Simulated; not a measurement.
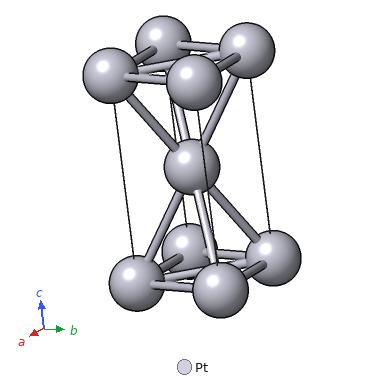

System: Pt, space group Fm-3m (No. 225). The picture shows the cell.

Structure:
```
CELL_PARAMETERS angstrom
0.00000 -1.98506 -1.98506
-1.98506 0.00000 -1.98506
1.98506 1.98506 -3.97011
ATOMIC_POSITIONS crystal
Pt 0.50000 0.50000 0.50000
Pt 0.00000 0.00000 0.00000
```

Displacement pattern for amplitude 1 (x, y, z for each atom, in the order of the cell):
```tsv
atom	x	y	z
Pt1	-0.41	-0.41	-0.82
Pt2	0.41	0.41	0.82
```

Computed with an electronic-structure code: a normal mode of the cell frozen into a crystal at growing amplitude, by plane-wave density functional theory with PAW datasets, free energies less that of the undisturbed cell; scalar-relativistic. Level: PBE, no spin polarisation.

wave cutoff 420 eV; k mesh 24×24×24; occupations Gaussian; smearing width 0.15 eV; k shift (0, 0, 0) (mesh steps); start relaxed.

The points at mode amplitude −0.09, −0.03, 0.06 and 0.12 follow from computed ones by symmetry.

Describe the result: the energy change against mode amplitude. The mode amplitude takes the values −0.120, −0.090, −0.060, −0.030, 0.000, 0.015, 0.030, 0.045, 0.060, 0.075, 0.090, 0.105, 0.120 Å.

The energy rises on both sides of the starting structure, which is therefore a minimum along this path. The energy change is 73.7 meV/cell at mode amplitude −0.120 Å and 73.7 meV/cell at 0.120 Å; the lowest computed point is at mode amplitude 0.000 Å (0.0 meV/cell), in a single well. The harmonic force constant k (E = k x²/2 near the start) is 11.5 eV/Å². The phonon wavenumber is 89.5 cm⁻¹.

```csv
"mode amplitude, largest move (Å)",energy change (meV/cell)
-0.120,73.7
-0.090,43.6
-0.060,20.1
-0.030,5.1
0.000,0.0
0.015,1.3
0.030,5.1
0.045,11.5
0.060,20.1
0.075,30.9
0.090,43.6
0.105,58.0
0.120,73.7
```

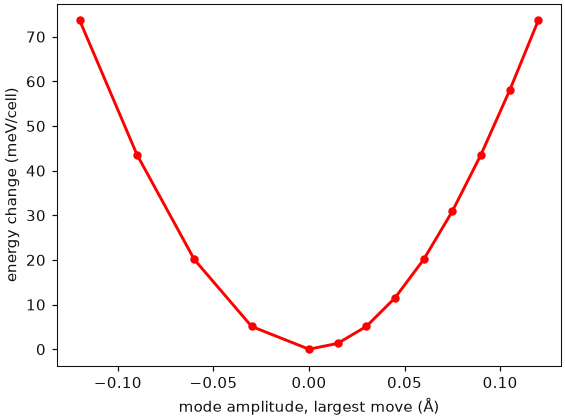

Cost: 9 of the runs behind this (PBE single point; inputs of 2 atoms) took 19 to 75 s of wall time each (median 46 s), on 2 threads of Intel Xeon at 2.7 GHz. Launch command: `dft run input.yaml --threads 2 --pin off --max-ram 5120MiB --backend cpu --events-out ev --progress --plain --runs-dir out`. The hosts were shared, so the times are rough. The program was a development build.
